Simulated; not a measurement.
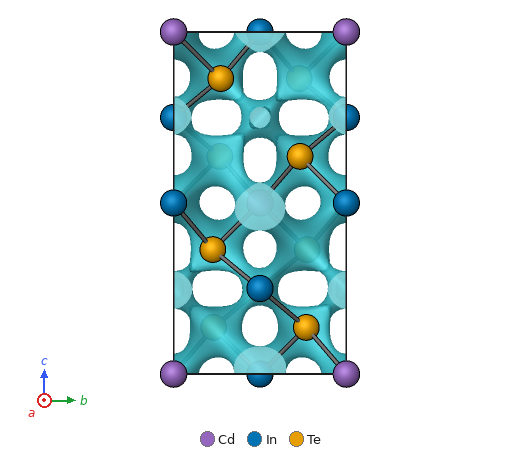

Crystal voids of CdIn2Te4 in space group I-4: the teal surface encloses the regions where the procrystal electron density, the sum of the densities of spherically averaged neutral Hartree-Fock atoms, is below 0.005 e/bohr³ (1×1×1 cells, view along the a axis). No self-consistent density enters. Pale faces close the region where the drawn box cuts it. From Rb on the atoms have core potentials, so only their outer electrons count. The usual level for crystal voids is 0.002 e/bohr³; this crystal has almost no region below it, so a higher level is used, which marks the interstitial space of lowest density.

Origin of the cell: the geometry relaxed with the program, DFT, r2SCAN, plane waves, PAW.

```
Cd In Te
1.0
     6.35757    0.00000    0.00000
     0.00000    6.35757    0.00000
     0.00000    0.00000   12.58310
Cd In Te
2 4 8
Direct
  0.00000 0.00000 0.00000
  0.50000 0.50000 0.50000
  0.50000 0.50000 0.00000
  0.00000 0.50000 0.25000
  0.00000 0.00000 0.50000
  0.50000 0.00000 0.75000
  0.27296 0.23188 0.13618
  0.73188 0.22704 0.36382
  0.72704 0.76812 0.13618
  0.26812 0.77296 0.36382
  0.77296 0.73188 0.63618
  0.23188 0.72704 0.86382
  0.22704 0.26812 0.63618
  0.76812 0.27296 0.86382
```

Question: What share of the cell is void by this measure?

Answer: The voids take about 14 % of the cell (71 Å³ of 508.6 Å³) and are bounded by about 230 Å² of surface per cell.

Question: Are the voids connected in the whole crystal?

Answer: Where they connect, they form a three-dimensional network.

Question: How low does the density fall, and where?

Answer: To about 0.0026 e/bohr³ near 0.22, 0.28, 0.88 (fractional), 2.8 Å from the nearest nucleus.

Question: At what density do the voids first join through the crystal?

Answer: At about 0.0038 e/bohr³, as a two-dimensional network in layers parallel to (001).

Timing: the r2SCAN relaxation behind this (7 atoms in its input) took 3.5 min on 2 threads of AMD EPYC 7R13 (Zen 3), with a peak memory of 1.7 GiB. Launch command: `dft run input.yaml --threads 2 --pin off --max-ram 29491MiB --backend cpu --events-out ev --progress --plain --runs-dir out`. The host was shared, so the time is rough. The program was a development build.
